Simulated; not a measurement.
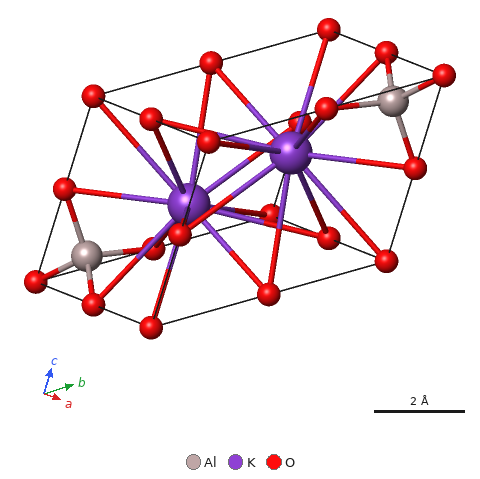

Starting frame of a dynamics run of an 8-atom cell of KAlO$_{2}$ (set up in Fd-3m). Style: ball-and-stick. Shown: the reduced simulation cell, slightly off an axis. Bonds to atoms that aren't drawn are left out. Lengths and directions refer to the drawn axes.

These are results of an electronic-structure code, DFT, PAW plane waves, PBE, not measurements.

Input file:
```yaml
crystal:
  lattice:
    - [0.0, 3.906733, 3.906733]
    - [3.906733, 0.0, 3.906733]
    - [3.906733, 3.906733, 0.0]
  atoms:
    - { symbol: Al, position: [0.125, 0.125, 0.125] }
    - { symbol: Al, position: [0.875, 0.875, 0.875] }
    - { symbol: K, position: [0.375, 0.375, 0.375] }
    - { symbol: K, position: [0.625, 0.625, 0.625] }
    - { symbol: O, position: [0.0, 0.0, 0.0] }
    - { symbol: O, position: [0.5, 0.0, 0.0] }
    - { symbol: O, position: [0.0, 0.0, 0.5] }
    - { symbol: O, position: [0.0, 0.5, 0.0] }
kpoints:
  mp_grid: { grid: [3, 3, 3] }
magnetization:
  spin_polarized: false
scf:
  occupations: { method: gaussian, width: 0.1 }
hamiltonian:
  pseudopotentials: { kind: paw }
  xc: pbe
basis:
  ecutwfc: 420
md:
  timestep: 1.0
  n_steps: 60
  ensemble: nvt_langevin
  temperature: 1200.0
  initial_velocities: maxwell_boltzmann
  seed: 817723
```

Launched with:
```bash
dft run input.yaml --threads 2 --pin off --max-ram 2560MiB --backend cpu --events-out ev --progress --plain --runs-dir out
```

Q: Predict how the run goes.

A: Over the second half the temperature averages 950 K (spread ±93 K). The potential energy still changes at the end, so equilibrium isn't shown. The potential energy in the second half lies on average 13.0 meV per atom above the first frame. In the second half of the run the atoms are, in the root-mean-square, this far from where they began (common drift taken out): O 0.33 Å, K 0.27 Å, Al 0.09 Å. The run lasts only 60 fs, too short to tell vibration from diffusion.

Along the run (each row but the first and the last is the mean over the interval that it begins):

```csv
time (fs),potential energy (meV/atom),T (K)
0.0,0.0,1050
10.0,43.4,741
20.0,68.6,637
30.0,32.8,967
40.0,12.1,957
50.0,-3.3,915
60.0,-11.6,1063
```

The paths of the atoms:

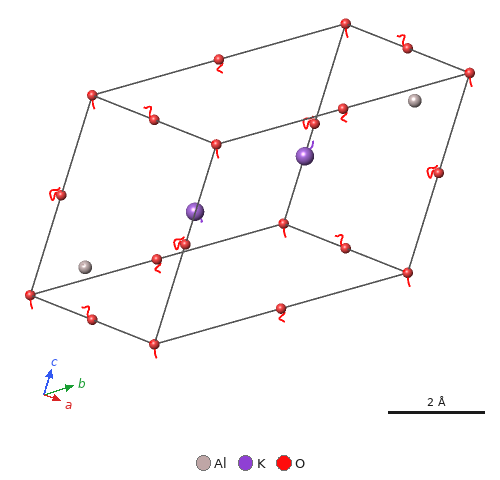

Cost: 3.2 min on 2 threads of Arm Neoverse N1, with other jobs on the host, peak memory 0.37 GiB.
